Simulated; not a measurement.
Consider Ti18O (cell with a defect).

The calculation's input:

```
crystal:
  lattice:
    - [4.3506528001, 2.5118505653, -4.5909904467]
    - [0.0, -5.0237011306, -4.5909904467]
    - [-4.3506528001, 2.5118505653, -4.5909904467]
  atoms:
    - { symbol: Ti, position: [0.0277777778, 0.3611111111, 0.3611111111] }
    - { symbol: Ti, position: [0.0277777778, 0.0277777778, 0.6944444444] }
    - { symbol: Ti, position: [0.3611111111, 0.3611111111, 0.0277777778] }
    - { symbol: Ti, position: [0.6944444444, 0.3611111111, 0.6944444444] }
    - { symbol: Ti, position: [0.3611111111, 0.0277777778, 0.3611111111] }
    - { symbol: Ti, position: [0.0277777778, 0.6944444444, 0.0277777778] }
    - { symbol: Ti, position: [0.3611111111, 0.6944444444, 0.6944444444] }
    - { symbol: Ti, position: [0.6944444444, 0.0277777778, 0.0277777778] }
    - { symbol: Ti, position: [0.6944444444, 0.6944444444, 0.3611111111] }
    - { symbol: Ti, position: [0.9722222222, 0.3055555556, 0.9722222222] }
    - { symbol: Ti, position: [0.9722222222, 0.9722222222, 0.3055555556] }
    - { symbol: Ti, position: [0.3055555556, 0.3055555556, 0.6388888889] }
    - { symbol: Ti, position: [0.6388888889, 0.3055555556, 0.3055555556] }
    - { symbol: Ti, position: [0.3055555556, 0.9722222222, 0.9722222222] }
    - { symbol: Ti, position: [0.9722222222, 0.6388888889, 0.6388888889] }
    - { symbol: Ti, position: [0.3055555556, 0.6388888889, 0.3055555556] }
    - { symbol: Ti, position: [0.6388888889, 0.9722222222, 0.6388888889] }
    - { symbol: Ti, position: [0.6388888889, 0.6388888889, 0.9722222222] }
    - { symbol: O, position: [0.8953997475, 0.5568831871, 0.8962433697] }
basis:
  ecutwfc: 420
  xc_grid: 2
kpoints:
  mp_grid: { grid: [4, 4, 4], shift: [0.5, 0.5, 0.5] }
hamiltonian:
  xc: pbesol
scf:
  occupations: { method: gaussian, width: 0.1 }
output:
  forces: true
  stress: false
  eigenvalues: true
  write_density: true
  write_potential: true
  elf: true
  volumetric_format: npy
relax:
  adjacent_minimum: "off"
  f_tol: 0.02
  max_steps: 60
```

Run with:

```sh
dft run input.yaml --threads 4 --pin off --max-ram 10240MiB --backend cpu --events-out ev --progress --plain --runs-dir out
```

The fields are those of the run's last geometry, not of the input's.

Computed without spin polarisation.

Level of theory: DFT PBEsol, scalar-relativistic, plane waves, PAW.

> What will maps of the valence pseudo-density and electron localisation function show?

Ti–Ti (2.89 Å): ρ at the midpoint is about 0.2 e/Å³; the ELF is about 0.25 at the midpoint; no shared electron pair shows on this line.
The ELF has a maximum of about 0.70 in the space between the atoms, on no atom or two-centre bond.

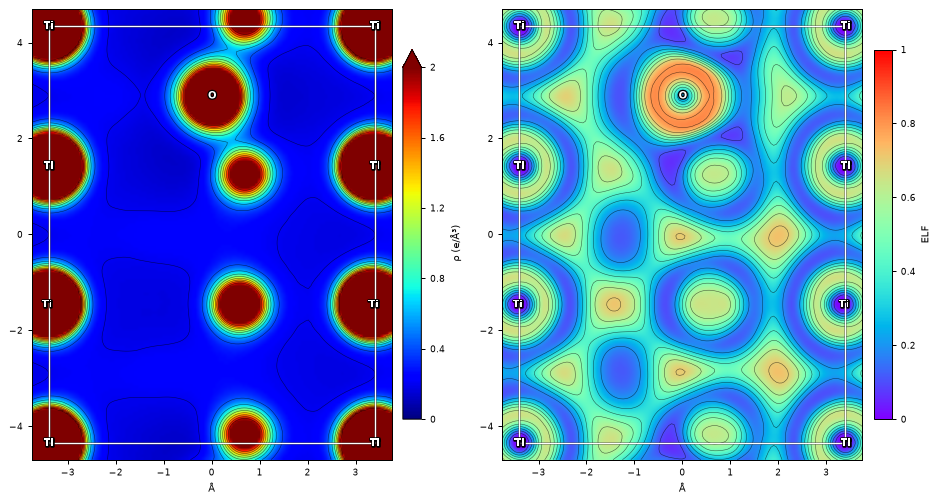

Computed valence pseudo-density and electron localisation function on the (110) plane of the calculation cell, in this order. Atoms just off the plane (Ti, 0.6 Å away) can leave unmarked features too.

Time and hardware: a run of the PBEsol relaxation behind this (19 atoms in its input) took 2.8 min (wall time) on 4 threads of Intel Xeon 6975P-C (Granite Rapids), with a peak memory of 1.8 GiB. The host was shared with other jobs. The program was a development build.
